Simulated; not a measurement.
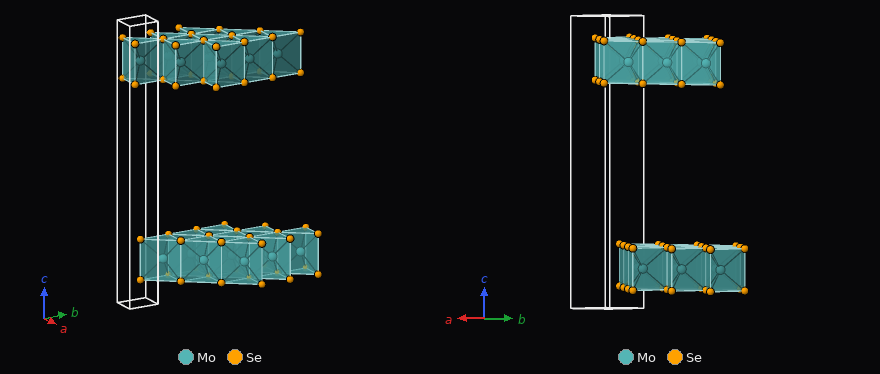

Polyhedra are drawn about Mo (bonds: Mo–Se below 2.8 Å); other atoms are plain spheres. Two views of the same piece.

System MoSe2 (space group P-3m1, No. 164); source of the atomic positions: the input geometry of an electronic-structure calculation (not necessarily at equilibrium).

Sharing among the drawn polyhedra:

```
site            polyhedron  corner-sharing neighbours  edge-sharing  face-sharing  bond (Å)
  Mo  MoSe6 trigonal prism                          0             6             0      2.53
```

They form layers of edge-sharing trigonal prisms parallel to (001).
